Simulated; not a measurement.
System: SiO₂, space group Ama2 (No. 40).

The given structure:
```cif
data_structure
_symmetry_space_group_name_H-M 'P 1'
_symmetry_Int_Tables_number 1
_cell_length_a 8.2914
_cell_length_b 5.0522
_cell_length_c 5.0522
_cell_angle_alpha 120.978
_cell_angle_beta 90.000
_cell_angle_gamma 90.000
_cell_volume 181.45
loop_
_atom_site_label
_atom_site_type_symbol
_atom_site_fract_x
_atom_site_fract_y
_atom_site_fract_z
_atom_site_occupancy
Si1 Si 0.93733 0.66901 0.33997 1
Si2 Si 0.43733 0.33997 0.66901 1
Si3 Si 0.56267 0.66901 0.33997 1
Si4 Si 0.06267 0.33997 0.66901 1
O1 O 0.00000 0.60311 0.60311 1
O2 O 0.54209 0.03148 0.46370 1
O3 O 0.25000 0.26256 0.57687 1
O4 O 0.45791 0.46370 0.03148 1
O5 O 0.75000 0.57687 0.26256 1
O6 O 0.04209 0.46370 0.03148 1
O7 O 0.50000 0.60311 0.60311 1
O8 O 0.95791 0.03148 0.46370 1
```

Method: third-order Birch-Murnaghan fit to density functional energies at scaled volumes of the given relaxed cell, shape and atoms relaxed at each volume (as far as symmetry leaves them free); energies count from the fitted minimum; plane waves with PAW datasets, Γ-centred k mesh. Level: r2SCAN, no spin polarisation.

| setting | value |
| --- | --- |
| wave cutoff | 500 eV |
| k mesh | 4×6×6 |
| occupations | Gaussian |
| smearing width | 0.02 eV |

What does the calculation give for the energy above the minimum, pressure and gap on the k mesh against volume? The volume takes the values 14.214, 14.667, 15.121, 15.574, 16.028 Å³/atom.

A third-order Birch–Murnaghan fit gives V0 = 15.12 Å³/atom, B0 = 25.2 GPa and B′ = 3.1. The energy above the minimum is 4.7 meV/atom at volume 14.214 Å³/atom and 3.9 meV/atom at 16.028 Å³/atom; the lowest computed point is at volume 15.121 Å³/atom (0.0 meV/atom). The pressure falls from 1.72 GPa at volume 14.214 Å³/atom to −1.36 GPa at 16.028 Å³/atom, and changes sign near 15.12 Å³/atom. The gap on the k mesh stays open and runs from 6.602 eV at volume 14.214 Å³/atom to 6.231 eV at 16.028 Å³/atom.

| volume (Å³/atom) | energy above the minimum (meV/atom) | pressure (GPa) | gap on the k mesh (eV) |
| --- | --- | --- | --- |
| 14.214 | 4.7 | 1.72 | 6.602 |
| 14.667 | 1.1 | 0.81 | 6.503 |
| 15.121 | 0.0 | 0.00 | 6.407 |
| 15.574 | 1.0 | −0.71 | 6.317 |
| 16.028 | 3.9 | −1.36 | 6.231 |

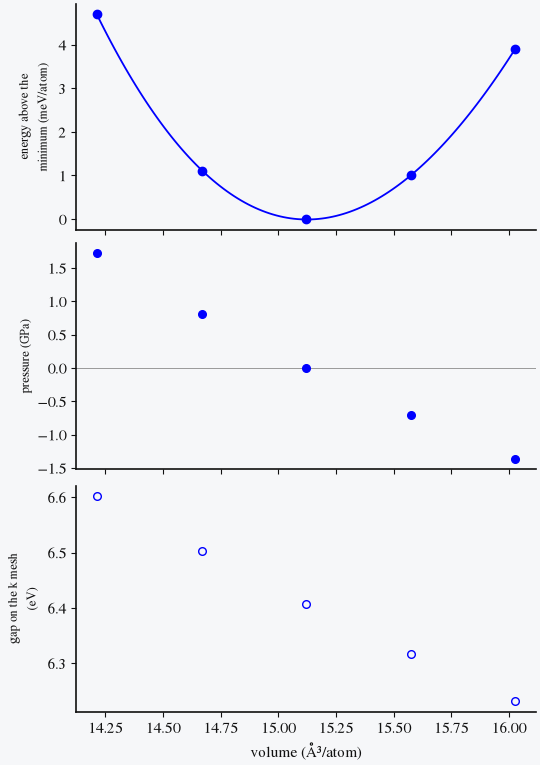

Wall times with 12 atoms in the input, where recorded: r2SCAN cell relaxation, 1.8 min on 2 threads of Intel Xeon Platinum 8375C (Ice Lake); r2SCAN fixed-volume relaxation (4 runs), 2.5 to 3.1 min each on 2 threads of Arm Neoverse V1. Launch command: `dft run input.yaml --threads 2 --pin off --max-ram 5120MiB --backend cpu --events-out ev --progress --plain --runs-dir out`. The times give a sense of scale, and aren't a controlled comparison. The hosts were shared with other jobs. The program was a development build.
